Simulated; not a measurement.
System: AlRh.

Input

```
crystal:
  lattice:
    - [2.7561406254, 0.0, 0.0]
    - [0.0, 2.7561406254, 0.0]
    - [0.0, 0.0, 15.5910858092]
  atoms:
    - { symbol: Al, position: [0.0, 0.0, 0.0] }
    - { symbol: Al, position: [0.5, 0.5, 0.125] }
    - { symbol: Al, position: [0.0, 0.0, 0.25] }
    - { symbol: Al, position: [0.5, 0.5, 0.375] }
    - { symbol: Rh, position: [0.0, 0.0, 0.5] }
    - { symbol: Rh, position: [0.5, 0.5, 0.625] }
    - { symbol: Rh, position: [0.0, 0.0, 0.75] }
    - { symbol: Rh, position: [0.5, 0.5, 0.875] }
basis:
  ecutwfc: 420
kpoints:
  mp_grid: { grid: [12, 12, 4] }
hamiltonian:
  xc: pbesol
scf:
  occupations: { method: gaussian, width: 0.1 }
output:
  forces: true
  stress: true
  eigenvalues: true
  populations: true
  write_density: true
  write_potential: true
  elf: true
  volumetric_format: npy
relax:
  adjacent_minimum: "off"
  f_tol: 0.01
  max_steps: 45
  cell: { stress_tol: 0.05 }
```

Run with:

```sh
dft run input.yaml --threads 2 --pin off --max-ram 5120MiB --backend cpu --events-out ev --progress --plain --runs-dir out
```

Below, planes, directions and counts refer to the conventional cell (a = 2.76 Å, b = 2.76 Å, c = 15.22 Å, α = 90.00°, β = 90.00°, γ = 90.00°).

The fields are those of the relaxed geometry.

Space group P4/nmm; computed without spin polarisation.

All numbers below come from an electronic-structure code, DFT PBEsol, scalar-relativistic, plane waves, PAW.

Q: What can the converged valence pseudo-density and electron localisation function tell about the bonding?

A: Al–Al (2.76 Å): ρ at the midpoint is about 0.22 e/Å³; the ELF peaks at about 0.70 between the atoms.

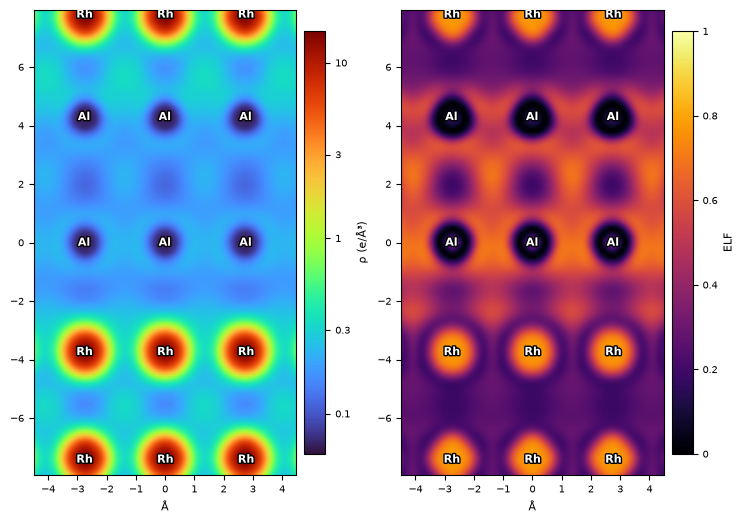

Computed valence pseudo-density and electron localisation function on the (100) plane of the conventional cell, in this order. 

In a PAW calculation such maps are meaningful between the atoms, not at the nuclei.

Run time: the PBEsol cell relaxation behind this (8 atoms in its input) took 1.8 min of wall time on 2 threads of Arm Neoverse V1, with a peak memory of 0.63 GiB. The host was shared, so the time is rough. The program was a development build.
